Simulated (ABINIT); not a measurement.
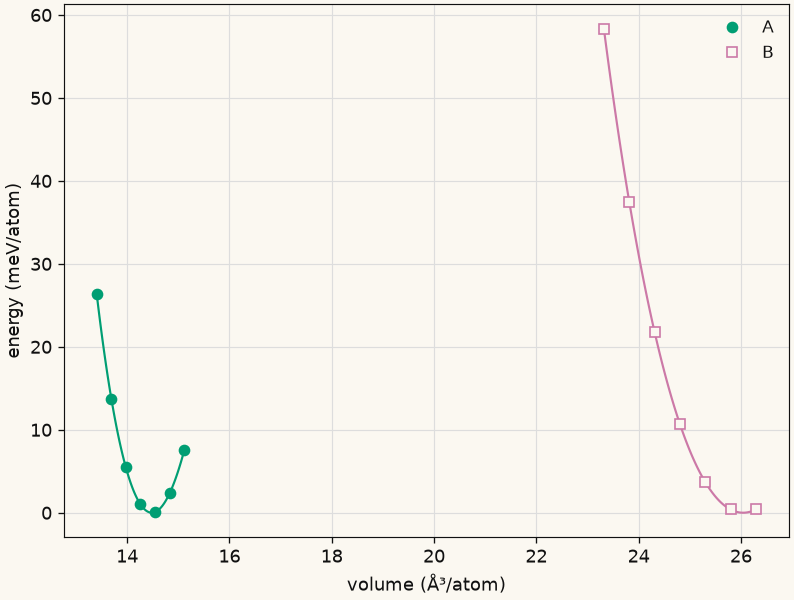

The figure compares two calculations of the energy against volume, each curve from its own zero. The first is for BeS, space group F-43m (No. 216).

The cell holds 2 atoms.

How it was computed, with ABINIT 10.8.3: plane-wave DFT, no spin polarisation; energies at scaled volumes of the given cell, shape and fractions fixed, counted from the fit's minimum, third-order Birch-Murnaghan fit. Level: PBE.

k mesh 9×9×9; occupations Fermi–Dirac; smearing width 0.05 eV; potentials JTH PAW PBE v2.0; wave cutoff 544.2 eV; program settings ecut fine grid 1088.46 eV.

In the second, Be is replaced by Cd on all its sites, which gives CdS in the same structure. The second calculation uses wave cutoff 598.6505 eV.

Q: Which of A and B is the second calculation, and what did the change do?

A: B. The equilibrium volume rises from 14.48 to 26.04 Å³/atom (+80 %) and the bulk modulus falls from 93.0 to 53.3 GPa (−43 %).

For both, limits of the calculation: pressures at fixed basis lie under the slope of the energies.

V0 and the bulk modulus come from third-order Birch–Murnaghan fits.

Run times: of two timed runs behind this (PBE equation of state; inputs of 2 atoms), the shorter took 26 s of wall time and the longer 2.9 min, on one thread of AMD EPYC 9R45 (Zen 5) or Arm Neoverse V1. Launch command: `abinit run.abi > log 2>&1`. The hosts were shared with other jobs, which can slow a run.
